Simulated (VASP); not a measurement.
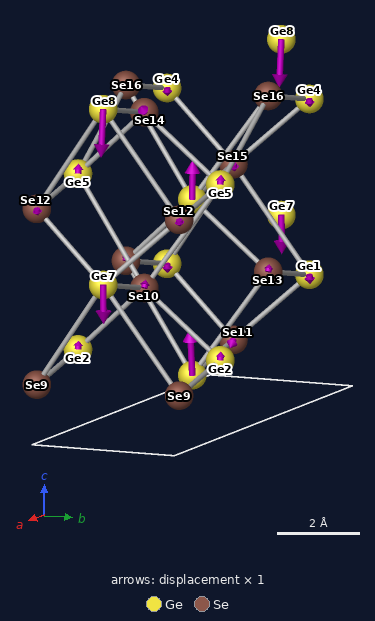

A relaxation of a slab of composition GeSe. The starting structure is drawn; purple arrows show the displacements, at their true length.

The picture is a ball-and-stick view of the cell of the calculation, outlined in the plane, without the vacuum (origin shifted), seen slightly off an axis.

The run lets the atoms move in a fixed cell.

Computed with VASP, Kohn-Sham DFT of a periodic cell, PBEsol, VASP PAW PBE potentials, recommended.

The input:
```
SYSTEM = GeSe
ALGO = Normal ; DIPOL = 0.5 0.5 0.500
EDIFF = 1E-6 ; EDIFFG = -0.015
ENCUT = 520 ; GGA = PS
IBRION = 2 ; IDIPOL = 3
ISIF = 2 ; ISMEAR = 0
KPAR = 4 ; LASPH = .TRUE.
LCHARG = .FALSE. ; LDIPOL = .TRUE.
LREAL = .FALSE. ; LWAVE = .FALSE.
NELM = 80 ; NSW = 100
PREC = Accurate ; SIGMA = 0.05
```

Launched with:
```bash
cat potpaw_PBE.64/Ge_d/POTCAR potpaw_PBE.64/Se/POTCAR > POTCAR
mpirun -np 8 vasp_std > vasp.out
```

Q: Which element moves most?

A: Germanium: up to 1.20 Å, against 0.27 Å for selenium.

Q: What did the optimiser do to the structure, and how much energy did it gain?

A: The largest moves relative to the structure's centre, 1.20 Å, are those of Ge atoms. By element the largest moves are Ge 1.20 Å, Se 0.27 Å. The cell doesn't change. Some distances before and after: Ge–Se 3.294 → 2.572 Å, Ge–Se 2.582 → 3.180 Å, Ge–Se 2.538 → 2.643 Å, Ge–Se 3.384 → 3.304 Å. Bond angles that change, for instance: Ge–Se–Ge 103.6° → 85.2°, Ge–Se–Ge 103.6° → 88.6°, Se–Ge–Se 90.8° → 95.4°. The energy falls by 4.103 eV per cell of the calculation in 54 geometry steps. The largest force component goes from 1 to 0.011 eV/Å.

The PBEsol relaxation behind this (16 atoms in its input) needed 76 min of wall time on 8 MPI ranks of Intel Xeon 6975P-C (Granite Rapids). The host was shared, so the time is rough.
